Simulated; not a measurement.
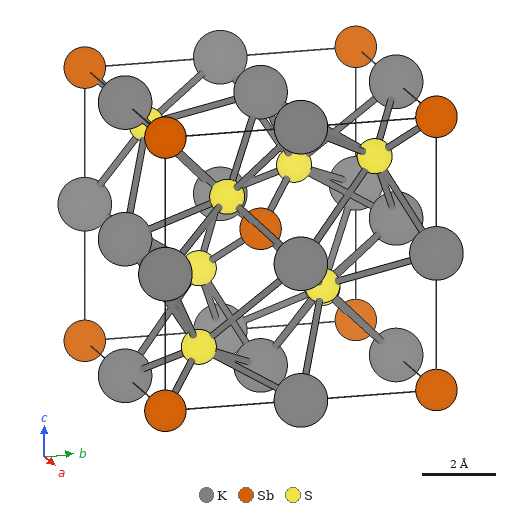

Ball-and-stick representation of a periodic structure, projected slightly off an axis. The wireframe shows the conventional unit cell.

K₃SbS₄, space group I-43m (No. 217), a = 7.749 Å, b = 7.749 Å, c = 7.749 Å, α = 90.00°, β = 90.00°, γ = 90.00°. It goes back to a structure listed in the Materials Project. Earlier steps of the study, as a rule a relaxation of our own, may have changed the cell and positions, so they can lie some per cent off the listed ones. The program was used for an electronic-structure calculation on it.

This one geometry was computed with an electronic-structure code (DFT, plane waves, PAW) at five levels of theory: r2SCAN, HSE06, PBE, PBE with spin-orbit coupling and PBE0. It was relaxed beforehand with r2SCAN.

**How does the band gap change with the level of theory?**

PBE with spin-orbit coupling: a gap of 2.23 eV, indirect; PBE: a gap of 2.24 eV, indirect; r2SCAN: a gap of 2.66 eV, indirect; HSE06: a gap of 3.36 eV, indirect; PBE0: a gap of 4.07 eV, indirect.

**Collect the results in a table.**

| level | cutoff (eV) | k-mesh of the run's cell | gap (eV) | pressure (GPa) |
| --- | --- | --- | --- | --- |
| r2SCAN | 500 | 6×6×6 | 2.66 | 0.0 |
| HSE06 | 420 | 4×4×4 | 3.36 | 0.1 |
| PBE | 420 | 6×6×6 | 2.24 | 1.2 |
| PBE with spin-orbit coupling | 420 | 6×6×6 | 2.23 | 1.2 |
| PBE0 | 420 | 4×4×4 | 4.07 | 0.0 |

Gaps are taken on the k-mesh, the band path or extra points of each run.

Run times: 5 timed runs behind this (inputs of 8 atoms) needed 9.6 to 94 s of wall time each (median 40 s), on 4 threads of Arm Neoverse V1. Among them: r2SCAN single point, 9.6 s; PBE band structure, 10 s; HSE06 single point, 94 s; PBE0 single point, 94 s. This isn't a like-for-like benchmark. The hosts were shared, so the times are rough. The program was a development build.
